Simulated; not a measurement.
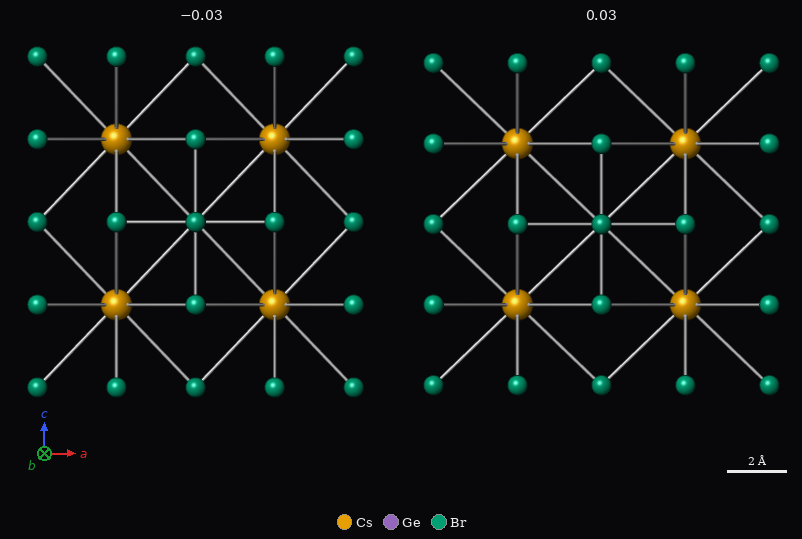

Crystalline CsGeBr3 (set up in Pm-3m), under biaxial strain in the a–b plane (c relaxed, atoms fixed by symmetry), with energies (extrapolated to zero smearing) counted from the relaxed crystal, which is the row at zero. The picture shows the first and the last member. The picture is a ball-and-stick view of the cell of the calculation, seen along the b axis.

Computed with an electronic-structure code: DFT PBE, scalar-relativistic, plane waves, PAW. Set-up: plane-wave cutoff 420 eV; k-point mesh 6 × 6 × 6; occupations gaussian; smearing width 0.02 eV; no spin polarisation; force threshold 0.008 eV/Å.

| strain | energy (meV/atom) | a (Å) | c (Å) | band gap (eV) |
| --- | --- | --- | --- | --- |
| −0.03 | 12.07 | 5.439 | 5.690 | 0.31 |
| −0.02 | ? | ? | ? | ? |
| −0.01 | 1.29 | 5.552 | 5.636 | 0.62 |
| 0.0 | 0.00 | 5.608 | 5.608 | 0.75 |
| 0.01 | 1.05 | 5.664 | 5.586 | 0.79 |
| 0.02 | 4.19 | 5.720 | 5.563 | 0.82 |
| 0.03 | 9.19 | 5.776 | 5.541 | 0.84 |

Q: Estimate the missing row from the others, and compare with the calculation.

A: A parabola through three neighbouring rows (−0.03, −0.01, 0.0) gives, with Lagrange weights, (0.3333)(12.07) + (1.0000)(1.29) + (−0.3333)(0.00) = 5.31 meV/atom. The calculation gives 5.22 meV/atom (a = 5.495 Å, c = 5.662 Å). The estimate is 0.09 meV/atom too high. For the gap a parabola through the rows −0.03, −0.01, 0.0 gives 0.47 eV, and the calculation 0.47 eV (semilocal gaps, lower than measured ones as a rule). From the first member to the last: Br–Cs 3.846 → 4.084 Å, Br–Ge 2.720 → 2.888 Å, Br–Ge 2.845 → 2.770 Å.

The whole series:

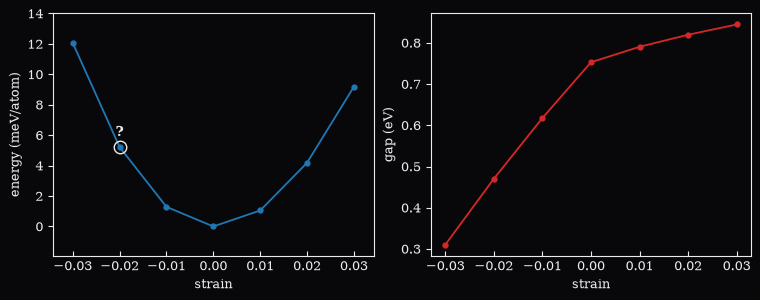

Wall time of the runs with 5 atoms in the input, where recorded: PBE single point, 6.7 s; PBE cell relaxation (6 runs), 50 to 59 s each. They ran on one thread of Arm Neoverse V2. Launch command: `dft run input.yaml --threads 1 --pin off --max-ram 2560MiB --backend cpu --events-out ev --progress --plain --runs-dir out`. This isn't a like-for-like benchmark. The hosts were shared, and the program was a development build.
